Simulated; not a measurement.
Consider Rh (slab).

Input

```
crystal:
  lattice:
    - [2.6728587956, 0.0, 0.0]
    - [-1.3364293978, 2.3147636177, 0.0]
    - [0.0, 0.0, 23.5471402037]
  atoms:
    - { symbol: Rh, position: [0.6666666667, 0.3333333333, 0.360978018] }
    - { symbol: Rh, position: [0.3333333333, 0.6666666667, 0.4536593393] }
    - { symbol: Rh, position: [0.0, 0.0, 0.5463406607] }
    - { symbol: Rh, position: [0.6666666667, 0.3333333333, 0.639021982] }
basis:
  ecutwfc: 420
kpoints:
  mp_grid: { grid: [12, 12, 1] }
hamiltonian:
  xc: pbesol
scf:
  occupations: { method: gaussian, width: 0.1 }
output:
  forces: true
  eigenvalues: true
  write_density: true
  write_potential: true
  elf: true
  volumetric_format: npy
relax:
  adjacent_minimum: "off"
  f_tol: 0.03
  max_steps: 70
  constraints: [{ sites: [0, 1] }]
efield:
  axis: 3
  dipole_correction: true
  ramp_width: 0.04
```

Run with:

```sh
dft run input.yaml --threads 2 --pin off --max-ram 5120MiB --backend cpu --events-out ev --progress --plain --runs-dir out
```

The fields are those of the relaxed geometry.

Computed without spin polarisation.

Theory: DFT PBEsol, scalar-relativistic, plane waves, PAW.

Question: Predict the valence pseudo-density and electron localisation function between the atoms.

Answer: Rh–Rh (2.64 Å): ρ at the midpoint is about 0.41 e/Å³; the ELF is about 0.30 at the midpoint: no localised pair shows between them.

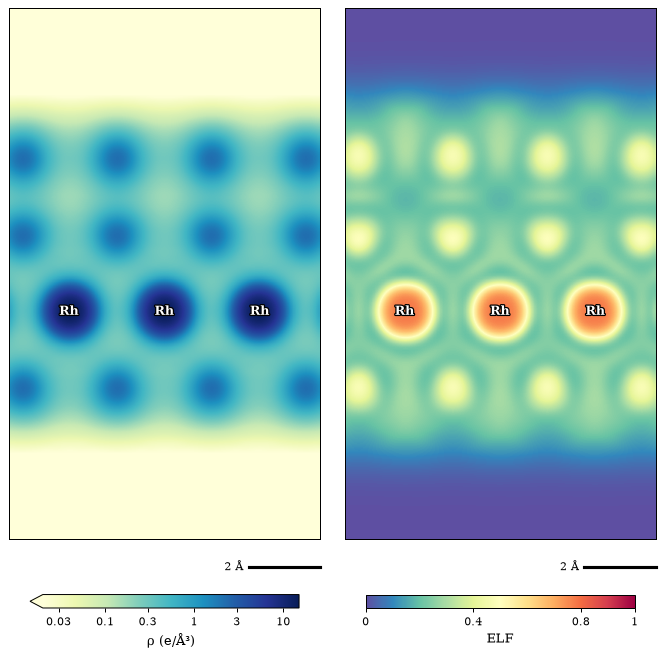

Computed valence pseudo-density and electron localisation function on the (100) plane of the calculation cell, a cut from vacuum to vacuum, in this order. Atoms just off the plane (Rh, 0.8 Å away) can leave unmarked features too.

In a PAW calculation such maps are meaningful between the atoms, not at the nuclei.

Run time: a run of the PBEsol relaxation behind this (4 atoms in its input) took 25 s (wall time) on 2 threads of Intel Xeon Platinum 8375C (Ice Lake), with a peak memory of 0.48 GiB. The host was shared, and the program was a development build.
